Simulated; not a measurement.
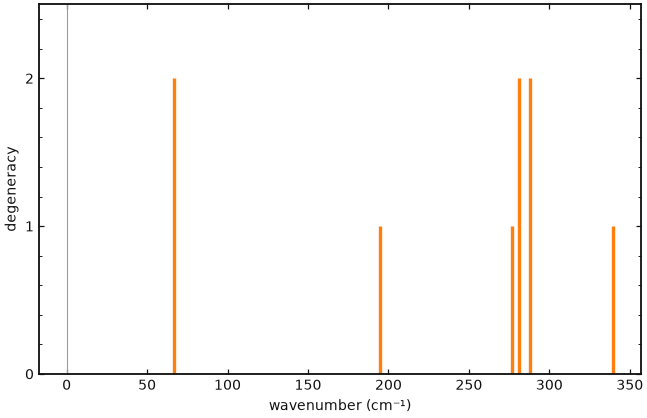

The picture above shows the zone-centre optical phonon frequencies (the three acoustic modes are left out) for ZnS, space group P6_3mc (No. 186).

Starting cell:
```yaml
crystal:
  lattice:
    - [3.79296, 0.00000, 0.00000]
    - [-1.89648, 3.28480, 0.00000]
    - [0.00000, 0.00000, 6.22765]
  atoms:
    - { symbol: Zn, position: [0.33333, 0.66667, 0.00547] }
    - { symbol: Zn, position: [0.66667, 0.33333, 0.50547] }
    - { symbol: S, position: [0.33333, 0.66667, 0.37953] }
    - { symbol: S, position: [0.66667, 0.33333, 0.87953] }
```

Computed with an electronic-structure code: harmonic phonon frequencies at the zone centre with atoms at rest in the given cell, without the long-range term of polar modes, the three translations left out, imaginary frequencies are negative; plane waves with PAW datasets, Γ-centred k mesh. Level: PBE, no spin polarisation.

- wave cutoff: 420 eV
- k mesh: 12×12×6
- occupations: fixed
- pressure: 3 GPa
- phonon method: linear response

This calculation gives: highest mode 339.7 cm⁻¹ and lowest optical mode 66.9 cm⁻¹.

Now the cell is compressed by 5.3 % in volume, to 18.37 Å³/atom, with shape and atoms relaxed (pressure 8 GPa against 3). How do these quantities change?

The highest mode rises from 339.7 to 366.8 cm⁻¹ (+8.0 %) and the lowest optical mode falls from 66.9 to 60.3 cm⁻¹ (−10 %). The shift of the highest mode amounts to a Grüneisen parameter of 1.41.

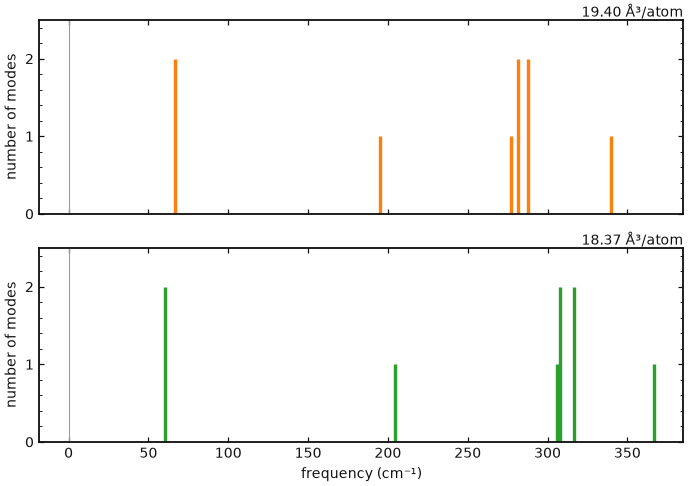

The two results together.

For both, limits of the calculation: response not fully shown to be converged on the k mesh.

Timing: of two timed runs behind this (PBE phonon), the shorter needed 4.9 min of wall time and the longer 6.6 min, on one thread of Intel Xeon Platinum 8488C (Sapphire Rapids). Launch command: `dft run input.yaml --threads 1 --pin off --max-ram 3072MiB --backend cpu --events-out ev --progress --plain --runs-dir out`. The hosts were shared, and the program was a development build.
